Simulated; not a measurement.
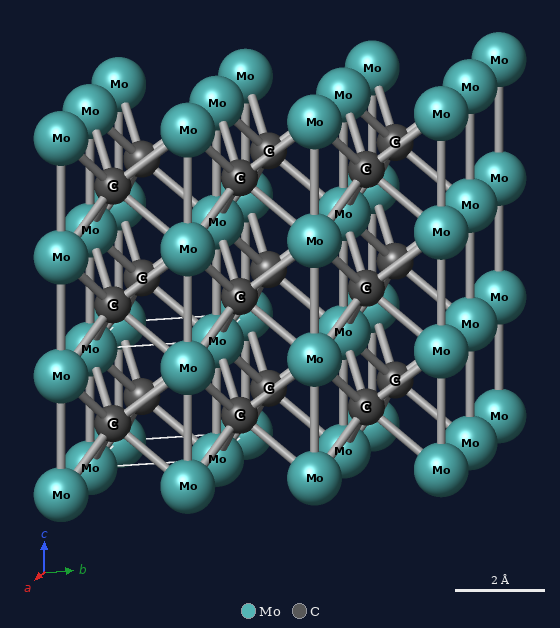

Reference structure: a symmetric starting cell of MoC (made from another compound by putting Mo in place of Ru). A ball-and-stick model of the cell of the calculation, repeated 2 × 3 × 3 with one cell outlined, seen slightly off an axis.

Theory: DFT PBEsol, scalar-relativistic, plane waves, PAW. Settings: plane-wave cutoff 420 eV; k-point mesh 18 × 18 × 16; occupations gaussian; smearing width 0.1 eV; no spin polarisation.

The variant: All lengths are scaled by −3.1 % (volume −9.0 %), the atoms keeping their fractional coordinates. No relaxation follows. The starting cell wasn't computed here and needn't be at equilibrium, so pressure and forces aren't due to the change alone.

Q: Predict the response.

A: The pressure is 22.3 GPa (not all of it need come from the change, since the unchanged cell can be under pressure at this level too). The principal stresses (compression positive) are 54.1 GPa along c and 6.3 GPa across it. All forces vanish by symmetry. Among the bonded contacts that change: Mo–Mo 2.741 → 2.656 Å, C–Mo 2.208 → 2.140 Å. The space group stays P-6m2 (No. 187).

The changed structure in the same view:

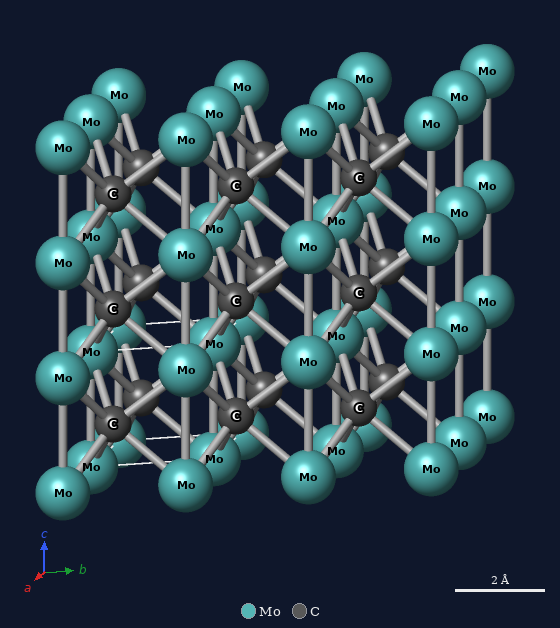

Cost: the PBEsol single point behind this (2 atoms in its input) took 16 s of wall time on one thread (processor not recorded). Command: `dft run input.yaml --threads 1 --pin off --max-ram 1331MiB --backend cpu --events-out ev --progress --plain --runs-dir out`. The program was a development build.
